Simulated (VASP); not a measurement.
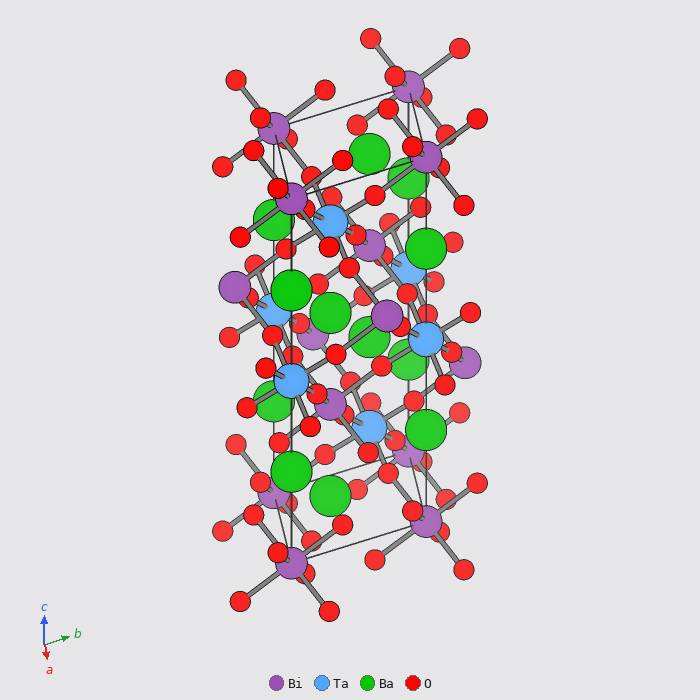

Ba2TaBiO6 (space group R-3, No. 148): a cell listed in the Materials Project, as set up for an electronic-structure calculation.

Bonds are taken as Bi–O below 2.7 Å and O–Ta below 2.3 Å; Ba is left out of the net, as the electropositive filling of the structure. The graph is simplified in the usual way: terminal and isolated atoms are pruned, two-connected atoms become edges.

Q: What kind of net remains, and which atoms are its nodes?

A: A uninodal 6-connected, three-periodic net: Bi and Ta are 6-connected nodes. O becomes part of the edges.

Q: Does the net have a name?

A: It is the pcu net, known from NaCl, ReO3 and the B-X framework of perovskite.

Q: Is the net interpenetrated?

A: It is a single net, without interpenetration.

Q: Give the first ten terms of the coordination sequence (nodes one, two, three … edges away).

A: Bi and Ta: 6, 18, 38, 66, 102, 146, 198, 258, 326, 402.

The simplified net, drawn on the atoms' positions. Nodes are coloured by element. Edges to nodes outside the piece are drawn as stubs.

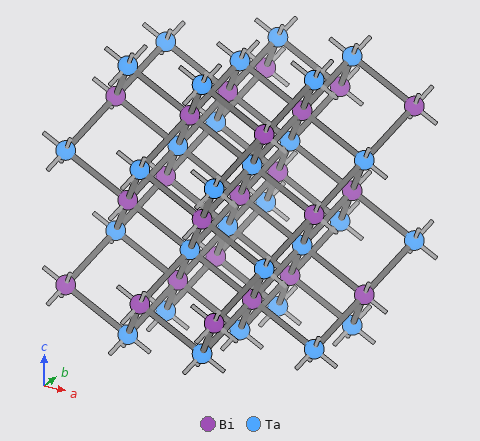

The PBE single point behind this (10 atoms in its input) took 5 min on one MPI rank of AMD EPYC 9R45 (Zen 5). Launch command: `mpirun -np 1 vasp_std > vasp.out`. The host was shared with other jobs, which can slow a run.
